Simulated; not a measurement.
# Bi₂O₃: energy over volume and cell shape, part 4 of 4

Aim: map the energy of Bi₂O₃ (P-3m1, No. 164; 5 atoms in the cell) over two coordinates, and find its wells, ridges and stiffness.

DFT PBEsol, scalar-relativistic, plane waves, PAW. The steps go on from the part before.

## Step 12: Grid point (14.75 Å³, 1.620)

Contents of input.yaml:

```yaml
crystal:
  lattice:
    - [3.7460375478, 0.0, 0.0]
    - [-1.8730187739, 3.2441636799, 0.0]
    - [0.0, 0.0, 6.0685808274]
  atoms:
    - { symbol: Bi, position: [0.6666666667, 0.3333333333, 0.7575423794] }
    - { symbol: Bi, position: [0.3333333333, 0.6666666667, 0.2424576206] }
    - { symbol: O, position: [0.6666666667, 0.3333333333, 0.3681366921] }
    - { symbol: O, position: [0.3333333333, 0.6666666667, 0.6318633079] }
    - { symbol: O, position: [0.0, 0.0, 0.0] }
basis:
  ecutwfc: 520.0
kpoints:
  mp_grid: { grid: [9, 9, 6] }
hamiltonian:
  xc: pbesol
scf:
  occupations: { method: gaussian, width: 0.05 }
output:
  forces: true
  stress: true
  eigenvalues: true
relax:
  adjacent_minimum: "off"
  f_tol: 0.01
  max_steps: 30
```

Command:

```sh
$ dft run input.yaml --threads 1 --pin off --max-ram 2048MiB --backend cpu --events-out ev --progress --plain --runs-dir out
```

The program printed, cut to the lines that bear on the results:

```text
[...]
relax step   4: F+E_penalty+E_count = -26164.75850282 eV  Δ(F+E_penalty+E_count) = -3.952e-7 eV  max|allowed force component| = 4.420e-3 eV/Å  Δτ_max = 0.0000 Å  (4 SCF iters, accepted)
SCF converged after 4 iterations
Free energy (F): -26164.758503 eV
[...]
E sigma→0 (E₀):  -26164.758503 eV
Fermi energy:    12.359311 eV
[...]
--- Forces (eV/Å), atoms counted from 1 ---
[...]
  atoms:
    - { symbol: Bi, position: [0.6666666666666666, 0.3333333333333333, 0.7578074761699428] }
    - { symbol: Bi, position: [0.3333333333333333, 0.6666666666666666, 0.24219252383005727] }
    - { symbol: O, position: [0.6666666666666666, 0.3333333333333333, 0.37208855116242434] }
    - { symbol: O, position: [0.3333333333333333, 0.6666666666666666, 0.6279114488375757] }
    - { symbol: O, position: [-1.2225838744792905e-35, 2.9682995902955394e-36, 2.858532374067473e-20] }
```

It took 16 s on 1 thread of Intel Xeon 6975P-C (Granite Rapids), shared host; peak memory 0.5 GiB.

That is 13.1 meV/atom from the zero.

## Step 13: Point (14.35 Å³, 1.456)

input.yaml, as its differences from that of step 12:

```diff
@@ -2,5 +2,5 @@
   lattice:
-    - [3.7460375478, 0.0, 0.0]
-    - [-1.8730187739, 3.2441636799, 0.0]
-    - [0.0, 0.0, 6.0685808274]
+    - [3.8461199806, 0.0, 0.0]
+    - [-1.9230599903, 3.3308376092, 0.0]
+    - [0.0, 0.0, 5.5991814678]
   atoms:
@@ -23,2 +23,6 @@
   eigenvalues: true
+  write_density: true
+  write_potential: true
+  elf: true
+  volumetric_format: npy
 relax:
```

Command:

```sh
$ dft run input.yaml --threads 1 --pin off --max-ram 2048MiB --backend cpu --events-out ev --progress --plain --runs-dir out
```

The program printed, cut to the lines that bear on the results:

```text
Warning: output.stress: scf.convergence.dr2_threshold = 1e-7 eV (the SCF's general default) is looser than the 5e-10 eV advised for a printed stress (1e-10 eV for each atom of the cell: 5). What an SCF threshold leaves in a stress goes as its square root, and in the free energy as the [...]
Warning: RAYON_NUM_THREADS=1 ignored (pool sized by the plan → 1); use --threads N
[...]
Pseudopotentials: kind: paw
Pseudopotential: Bi, paw, valence charge 15, recommended cutoff 420 eV (normal), Bi.paw
Pseudopotential: O, paw, valence charge 6, recommended cutoff 420 eV (normal), O.paw
[...]
  P = ⅓ Tr σ = 6.9576 GPa (69.576 kbar)
--- Band table (eV; the first three rows and the last of 62) ---
[...]
--- Relaxed structure (5 steps of the walk, 5 accepted, 0 SCFs on fresh bases) ---
  F+E_penalty+E_count = -26164.72178746 eV   max|allowed force component| = 4.132e-3 eV/Å
  atoms:
    - { symbol: Bi, position: [0.6666666666666666, 0.3333333333333333, 0.7635035422217692] }
    - { symbol: Bi, position: [0.3333333333333333, 0.6666666666666666, 0.23649645777823067] }
    - { symbol: O, position: [0.6666666666666666, 0.3333333333333333, 0.36275161669256845] }
    - { symbol: O, position: [0.3333333333333333, 0.6666666666666666, 0.6372483833074315] }
    - { symbol: O, position: [-3.785556425770676e-36, 5.782119005342561e-36, 0.0] }
```

Run time: 25 s. Hardware: 1 thread of Intel Xeon 6975P-C (Granite Rapids), shared host; peak memory 0.48 GiB.

The steps of the relaxation:

```csv
step,E - E(step 1) (eV/cell),largest force component (eV/Å)
1,0.0000,0.9016
2,-0.0089,0.7322
3,-0.0400,0.1630
4,-0.0422,0.0259
5,-0.0422,0.0041
```

Step 1 is the start.

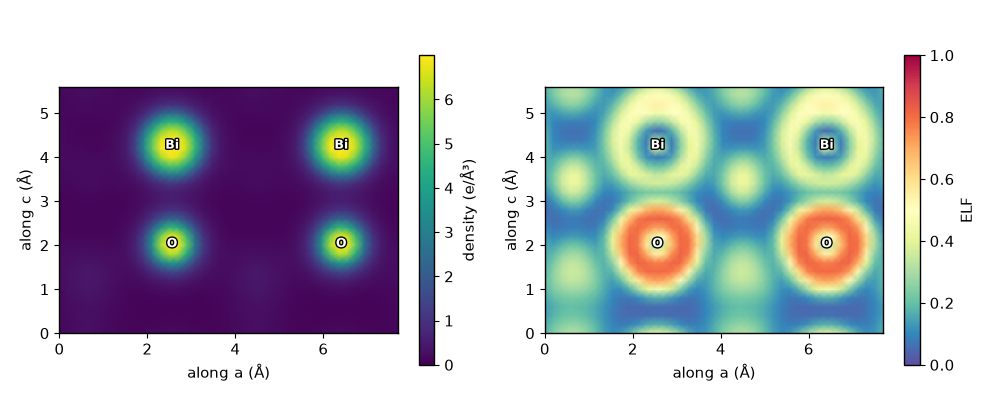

Density (left) and ELF (right) in a lattice plane of the grid's cell (edges 3.85 and 5.60 Å, at 0.333 of the third edge), which holds Bi and O. Only atoms in the plane are labelled; the density scale stops at 7.00 e/Å³. Both are smooth fields of the valence electrons: close to the nuclei they are not physical.

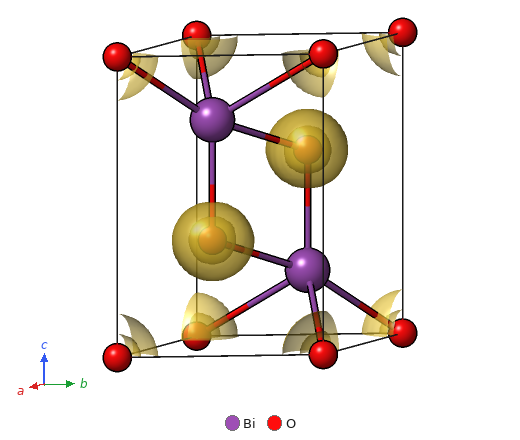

Surface of ELF = 0.77, drawn in one cell.

The highest ELF values outside the cores: 0.83 in the shell around O, 0.6 Å from O.

Energy on the map's scale: 20.5 meV/atom.

## Step 14: Point (15.96 Å³, 1.620)

input.yaml, as its differences from that of step 13:

```diff
@@ -2,5 +2,5 @@
   lattice:
-    - [3.8461199806, 0.0, 0.0]
-    - [-1.9230599903, 3.3308376092, 0.0]
-    - [0.0, 0.0, 5.5991814678]
+    - [3.8459522527, 0.0, 0.0]
+    - [-1.9229761264, 3.3306923525, 0.0]
+    - [0.0, 0.0, 6.2304426493]
   atoms:
```

Command:

```sh
$ dft run input.yaml --threads 1 --pin off --max-ram 2048MiB --backend cpu --events-out ev --progress --plain --runs-dir out
```

The program printed, cut to the lines that bear on the results:

```text
Warning: output.stress: scf.convergence.dr2_threshold = 1e-7 eV (the SCF's general default) is looser than the 5e-10 eV advised for a printed stress (1e-10 eV for each atom of the cell: 5). What an SCF threshold leaves in a stress goes as its square root, and in the free energy as the [...]
Warning: RAYON_NUM_THREADS=1 ignored (pool sized by the plan → 1); use --threads N
[...]
Pseudopotentials: kind: paw
Pseudopotential: Bi, paw, valence charge 15, recommended cutoff 420 eV (normal), Bi.paw
Pseudopotential: O, paw, valence charge 6, recommended cutoff 420 eV (normal), O.paw
[...]
--- Band table (eV; the first three rows and the last of 62) ---
[...]
--- Relaxed structure (5 steps of the walk, 4 accepted, 0 SCFs on fresh bases) ---
  F+E_penalty+E_count = -26164.73369641 eV   max|allowed force component| = 3.121e-4 eV/Å
  atoms:
    - { symbol: Bi, position: [0.6666666666666665, 0.3333333333333332, 0.7525378192060297] }
    - { symbol: Bi, position: [0.3333333333333333, 0.6666666666666665, 0.24746218079397017] }
    - { symbol: O, position: [0.6666666666666665, 0.3333333333333332, 0.37180994257022604] }
    - { symbol: O, position: [0.3333333333333333, 0.6666666666666665, 0.6281900574297739] }
    - { symbol: O, position: [1.943121746108101e-34, -7.227963982526921e-37, 1.1137080131356035e-19] }
```

Wall time 26 s (1 thread of Intel Xeon 6975P-C (Granite Rapids), shared host); peak memory 0.52 GiB.

The steps of the relaxation:

```
step  E - E(step 1) (eV/cell)  largest force component (eV/Å)
   1                   0.0000                          0.4329
   2                   0.0059                          0.5930
   3                  -0.0157                          0.0576
   4                  -0.0161                          0.0220
   5                  -0.0161                          0.0003
```

Step 1 is the start. Step 2 was tried and not accepted.

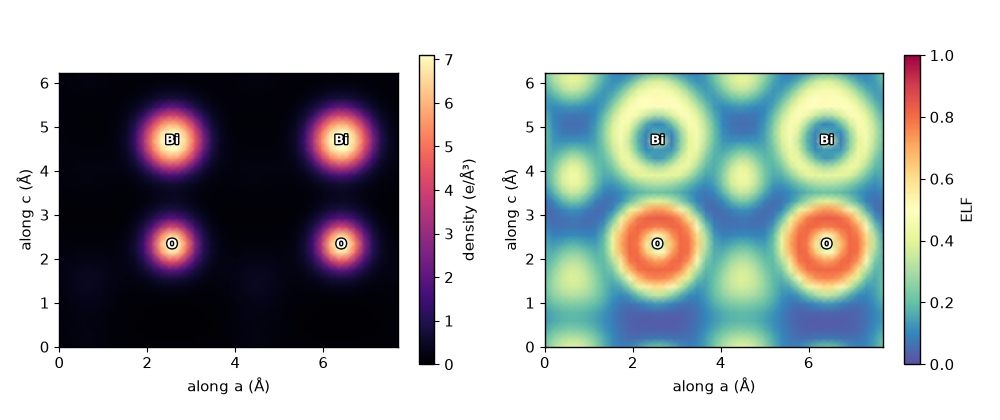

Density (left) and ELF (right) in a lattice plane of the grid's cell (edges 3.85 and 6.23 Å, at 0.333 of the third edge), which holds Bi and O. Only atoms in the plane are labelled; the density scale stops at 7.10 e/Å³. Both are smooth fields of the valence electrons: close to the nuclei they are not physical.

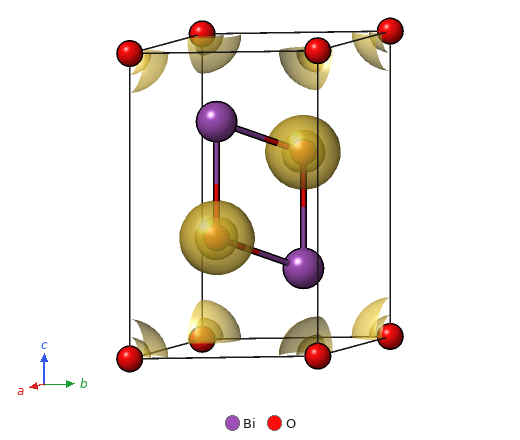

Surface of ELF = 0.77, drawn in one cell.

Outside the cores ELF peaks at 0.83 in the shell around O, 0.6 Å from O.

On the map this point reads 18.1 meV/atom.

## Step 15: The map

49 points were computed. Energies in meV/atom, from the relaxed crystal:

```
c/a of the conventional cell ↓, volume per atom (Å³) →  13.94  14.35  14.75  15.15  15.56  15.96  16.37
                                                 1.664   71.6   40.8   22.2   14.2   15.3   24.2   39.9
                                                 1.620   59.8   30.4   13.1    6.2    8.3   18.1   34.6
                                                 1.577   51.2   23.3    7.3    1.5    4.6   15.3   32.5
                                                 1.536   45.7   19.3    4.6    0.0    4.1   15.6   33.6
                                                 1.495   43.4   18.4    5.0    1.6    6.7   19.1   37.8
                                                 1.456   44.0   20.5    8.4    6.1   12.2   25.5   44.9
                                                 1.417   47.8   25.6   14.7   13.5   20.5   34.6   54.7
```

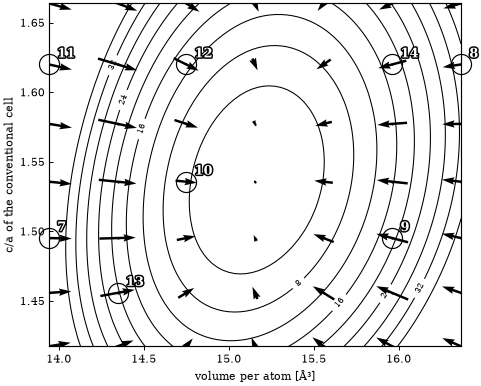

The map; numbers mark the steps of this session that print a point's run. In the figure: contour lines labelled in meV/atom, dots at the grid points, arrows along the force (downhill), longer where it is stronger.

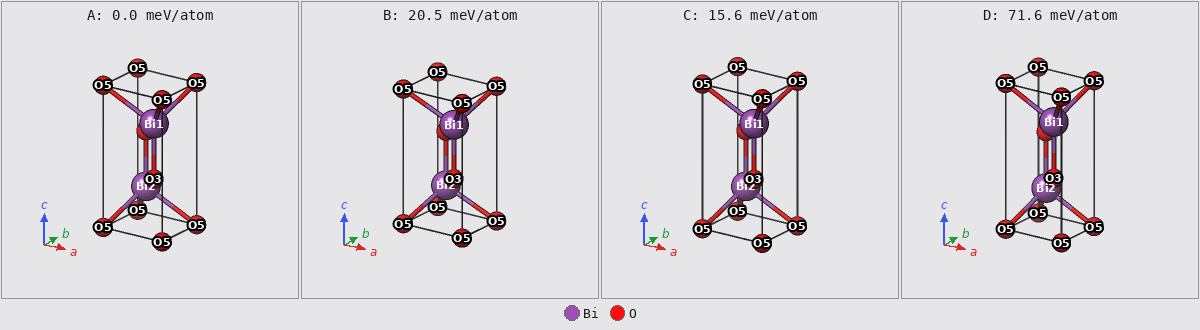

Structures on the grid, at one scale: A at (15.15 Å³, 1.536); B at (14.35 Å³, 1.456); C at (15.96 Å³, 1.536); D at (13.94 Å³, 1.664).

On the same grid, band gap on the k-mesh (eV):

```csv
"c/a of the conventional cell ↓, volume per atom (Å³) →",13.94,14.35,14.75,15.15,15.56,15.96,16.37
1.664,1.094,1.127,1.155,1.179,1.196,1.209,1.218
1.620,1.107,1.135,1.159,1.177,1.192,1.202,1.209
1.577,1.115,1.136,1.156,1.170,1.180,1.187,1.190
1.536,1.121,1.136,1.148,1.158,1.164,1.167,1.167
1.495,1.123,1.131,1.136,1.139,1.140,1.137,1.133
1.456,1.122,1.122,1.120,1.117,1.112,1.106,1.098
1.417,1.118,1.116,1.107,1.098,1.088,1.077,1.063
```

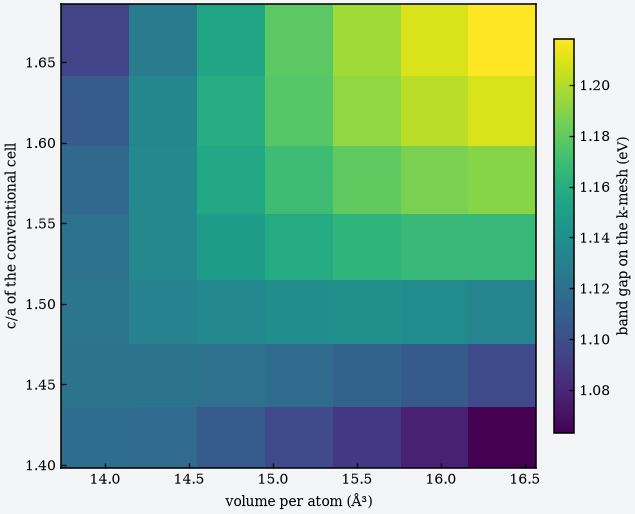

The band gap on the k-mesh over the grid. In the figure: one coloured cell a grid point.

## Step 16: Results

This closing draws on all 4 parts. Changes of volume or cell count from the first structure of part 1.

| quantity | value |
| --- | --- |
| relaxed cell | a = 3.848 Å, b = 3.848 Å, c = 5.909 Å, α = 90.00°, β = 90.00°, γ = 120.00° |
| space group (0.01 Å) | P-3m1 (No. 164) |
| volume | 15.15 Å³/atom |
| lowest point | (15.15 Å³, 1.536), 0.0 meV/atom |
| highest computed point | (13.94 Å³, 1.664), 71.6 meV/atom above the lowest |
| band gap on the k-mesh (eV) | 1.063 at (16.37 Å³, 1.417) to 1.218 at (16.37 Å³, 1.664); 1.158 at the lowest point |
| time for all points | 18 min on 1 thread, shared host |
| step 5, run with lower_state_search standard, mixing.algorithm anderson, mixing.beta 0.2 (against step 4) | 0.0 meV/atom |

**Reading.** The relaxed volume is 0.6 % smaller than at the start. The lowest computed point is at (15.15 Å³, 1.536), which is the relaxed crystal itself. The grid shows no other well, apart from its symmetry copies. The highest computed point, (13.94 Å³, 1.664), lies 71.6 meV/atom above the lowest. Round the minimum the valley is somewhat tilted: raising volume per atom shifts the best value of c/a of the conventional cell upwards (coupling k₁₂/√(k₁₁k₂₂) about −0.2). Spin-orbit coupling is left out, which matters for the bands of Bi.

The gaps are Kohn-Sham values of a semilocal functional, not quasiparticle or optical gaps. Such gaps usually fall short of the measured ones; spin-orbit coupling, left out here, narrows gaps with Bi, so the two errors partly cancel.
